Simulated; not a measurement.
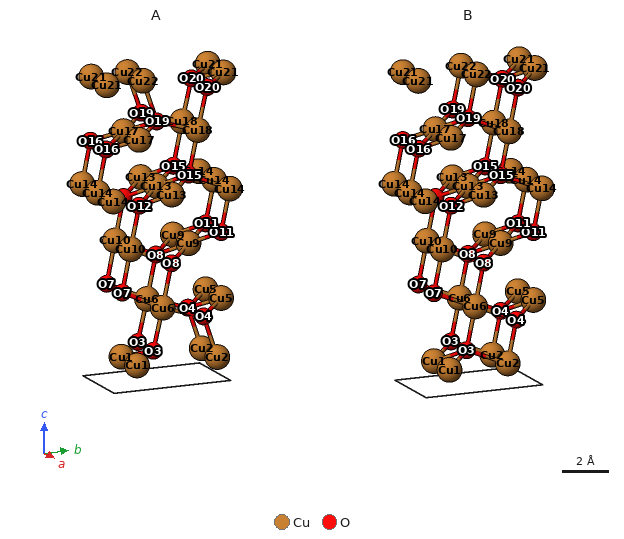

Two geometries of a slab of composition Cu$_{6}$O$_{5}$ (cut from the Cccm phase), drawn at one scale. One is the start of a relaxation, the other its converged end. A ball-and-stick model of the 2 × 1 repeat of the cell, outlined in the plane, without the vacuum (origin shifted), seen slightly off an axis.

Level of theory: DFT PBE, scalar-relativistic, plane waves, PAW. Settings: plane-wave cutoff 420 eV; k-point mesh 13 × 6 × 1; occupations gaussian; smearing width 0.1 eV; no spin polarisation; dipole correction; atoms relaxed in a fixed cell; force threshold 0.02 eV/Å; at most 60 steps.

Which one is relaxed?

Structure A is the relaxed one. Case: (1 1 1) slab, atoms relaxed. The slab is the (1 1 1) face of CuO. The largest moves relative to the structure's centre, 1.00 Å, are those of Cu2 and Cu22. Cu22 goes at 76° to the normal (−c side). Largest moves by element: Cu 1.00 Å, O 0.15 Å. The cell doesn't change. Among the contacts that change: Cu2–O3 1.958 → 2.897 Å, Cu1–Cu2 3.317 → 2.467 Å, Cu1–O3 1.958 → 1.879 Å, Cu18–O19 1.958 → 1.890 Å. Near contacts open, among them: Cu2–O3 (1.96 → 2.90 Å), O20–Cu22 (1.96 → 2.90 Å). Bond angles that change, for instance: Cu2–O4–Cu6 97.7° → 122.3°, Cu2–O4–Cu5 115.8° → 95.4°, Cu2–O4–Cu5 115.5° → 95.3°. After 10 geometry steps the energy has fallen by 0.953 eV per cell of the calculation. The largest force component goes from 0.9 to 0.0013 eV/Å. The run took 14 min on 4 threads of INTEL(R) XEON(R) PLATINUM 8581C CPU @ 2.30GHz (Emerald Rapids) (shared host), peak memory 3.5 GiB.
